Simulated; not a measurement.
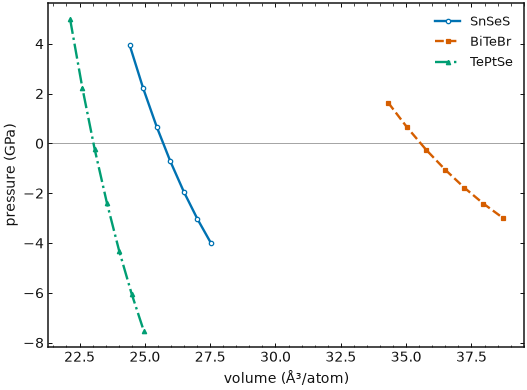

The picture above shows the pressure against volume, with one curve for each compound, for BiTeBr, SnSeS and TePtSe (all in space group P3m1 (No. 156)).

Calculation: all-electron LAPW DFT, no spin polarisation; energies at scaled volumes of the given cell, shape and fractions fixed, counted from the fit's minimum, third-order Birch-Murnaghan fit. Level: PBEsol.

occupations Fermi–Dirac; smearing width 0.05 eV; potentials all electron LAPW, scalar relativistic.

Settings that differ: SnSeS: k mesh 8×8×4; BiTeBr: k mesh 7×7×4; TePtSe: k mesh 8×8×5.

### Order the curves by fitted equilibrium volume, smallest first.

TePtSe 23.032, SnSeS 25.696, BiTeBr 35.545 Å³/atom.

### Order the curves by fitted bulk modulus, smallest first.

BiTeBr 42.7, SnSeS 68.5, TePtSe 114.4 GPa.

### For SnSeS: what does the pressure do across the range?

It falls from 3.95 GPa at volume 24.42 Å³/atom to −4.01 GPa at 27.53 Å³/atom, and changes sign near 25.70 Å³/atom.

### For BiTeBr: how does the pressure vary with volume?

It falls from 1.64 GPa at volume 34.31 Å³/atom to −2.98 GPa at 38.69 Å³/atom, and changes sign near 35.56 Å³/atom.

### For TePtSe: how does the pressure vary with volume?

It falls from 5.00 GPa at volume 22.14 Å³/atom to −7.54 GPa at 24.96 Å³/atom, and changes sign near 23.03 Å³/atom.

Caveats: spin-orbit coupling left out, heavy elements (BiTeBr, TePtSe); the atomic fractions, and in a volume scan the shape, are frozen while scaling, which makes layered, chain and framework solids too stiff.

Run times: 3 timed runs behind this (PBEsol equation of state; inputs of 3 atoms) took 2.1 to 4.5 min of wall time each, on 2 threads of various AMD EPYC and Arm Neoverse processors. The hosts were shared, so the times are rough. The program was a development build.
